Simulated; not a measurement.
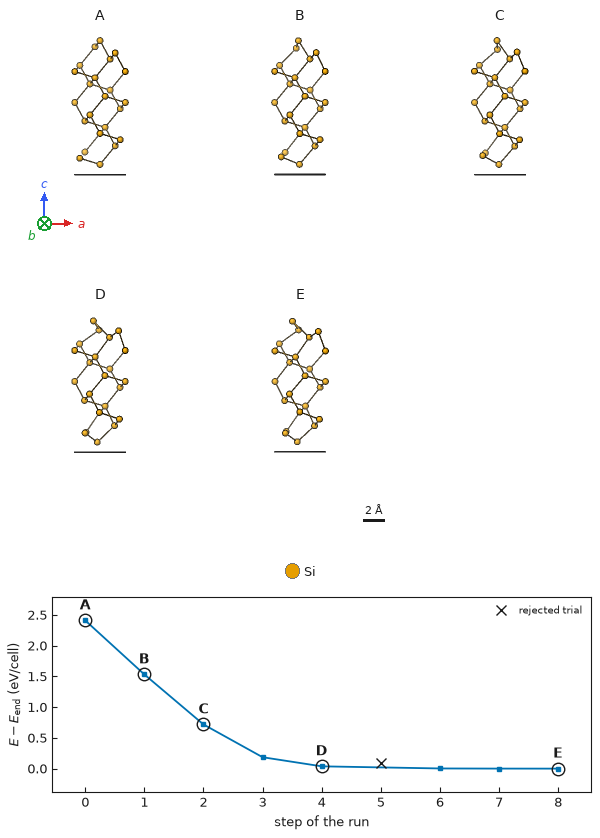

Frames of a relaxation of a slab of composition Si (cut from the Fd-3m phase), marked on the history of the run. The picture is a ball-and-stick view of the cell of the calculation, outlined in the plane, without the vacuum (origin shifted), seen along the b axis.

Case: (2 1 0) slab, atoms relaxed. The slab is the (2 1 0) face of Si.

The calculation used DFT PBEsol, scalar-relativistic, plane waves, PAW. Set-up: plane-wave cutoff 420 eV; k-point mesh 7 × 6 × 1; occupations gaussian; smearing width 0.05 eV; no spin polarisation; dipole correction; atoms relaxed in a fixed cell; force threshold 0.02 eV/Å; at most 60 steps.

### Describe the path.

The largest moves relative to the structure's centre, 0.82 Å, are those of Si atoms. The cell doesn't change. Some distances before and after: Si–Si 3.842 → 2.718 Å, Si–Si 2.353 → 2.530 Å, Si–Si 2.353 → 2.422 Å, Si–Si 2.353 → 2.399 Å. Among the angles between lasting bonds that change: Si–Si–Si 109.5° → 142.5°, Si–Si–Si 109.5° → 83.6°, Si–Si–Si 109.5° → 88.0°. The energy falls by 2.410 eV per cell of the calculation in 7 accepted moves (8 points after the start). The largest force component goes from 0.84 to 0.0079 eV/Å. The line search rejected the trial step at point 5 of the run, counted from 0. From step 0 to 1: Si atoms move most (0.20 Å), energy −0.879 eV per cell of the calculation. From step 1 to 2: Si atoms move most (0.19 Å), energy −0.813 eV per cell of the calculation. From step 2 to 4: Si atoms move most (0.39 Å), energy −0.681 eV per cell of the calculation. From step 4 to 8: Si atoms move most (0.13 Å), energy −37.3 meV per cell of the calculation.

```tsv
step	E − E(0), meV/atom	largest force component, eV/Å	note
0	0.00	0.8369	
1	-41.84	0.9300	
2	-80.56	0.6240	
3	-105.94	0.2990	
4	-113.00	0.1479	
5	-110.08	0.2887	rejected
6	-114.65	0.0355	
7	-114.76	0.0306	
8	-114.78	0.0079
```

The PBEsol relaxation behind this (21 atoms in its input) took 15 min on 2 threads of Arm Neoverse V2, with a peak memory of 1.8 GiB. Command: `dft run input.yaml --threads 2 --pin off --max-ram 5120MiB --backend cpu --events-out ev --progress --plain --runs-dir out`. The host was shared, and the program was a development build.
